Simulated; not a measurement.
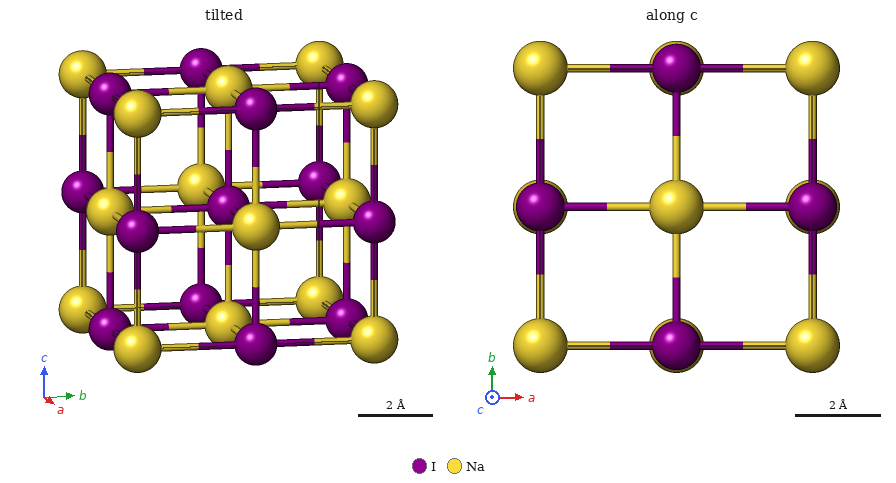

Ball-and-stick representation of a periodic structure, projected slightly off an axis and along the c axis. The edges of the drawn cell (a repeat of the simulation cell) are marked.

NaI, a = 6.459 Å, b = 6.583 Å, c = 6.459 Å, α = 90.00°, β = 90.00°, γ = 90.00°. Strictly the space group is I4/mmm (No. 139, within 0.01 Å). It is a distorted form of a face-centred cubic structure, space group Fm-3m (No. 225) within 0.25 Å: rock salt (NaCl type). The structure was taken from a structure as deposited in the Crystallography Open Database. The cell was then strained or its atoms displaced on purpose. A calculation with the program used it as input.

This one geometry was computed with an electronic-structure code (DFT, plane waves, PAW) at three levels of theory: HSE06, r2SCAN and PBE. It was relaxed with r2SCAN and then strained.

Question: How does the band gap change with the level of theory?

Answer: PBE: a gap of 3.60 eV, direct; r2SCAN: a gap of 4.38 eV, direct; HSE06: a gap of 4.62 eV, direct.

Question: Collect the results in a table.

Answer:
| level | cutoff (eV) | k-mesh of the run's cell | gap (eV) | pressure (GPa) |
| --- | --- | --- | --- | --- |
| HSE06 | 420 | 6×6×6 | 4.62 | -0.1 |
| r2SCAN | 500 | 8×8×8 | 4.38 | -0.3 |
| PBE | 420 | 8×8×8 | 3.60 | 0.2 |

Gaps are taken on the k-mesh or band path of each run.

Wall time of the runs with 2 atoms in the input: PBE single point, 1.6 s; r2SCAN single point, 3.1 s; HSE06 single point, 43 s. They ran on 4 threads of Intel Xeon Platinum 8259CL (Skylake/Cascade Lake). The times give a sense of scale, and aren't a controlled comparison. The hosts were shared, and the program was a development build.
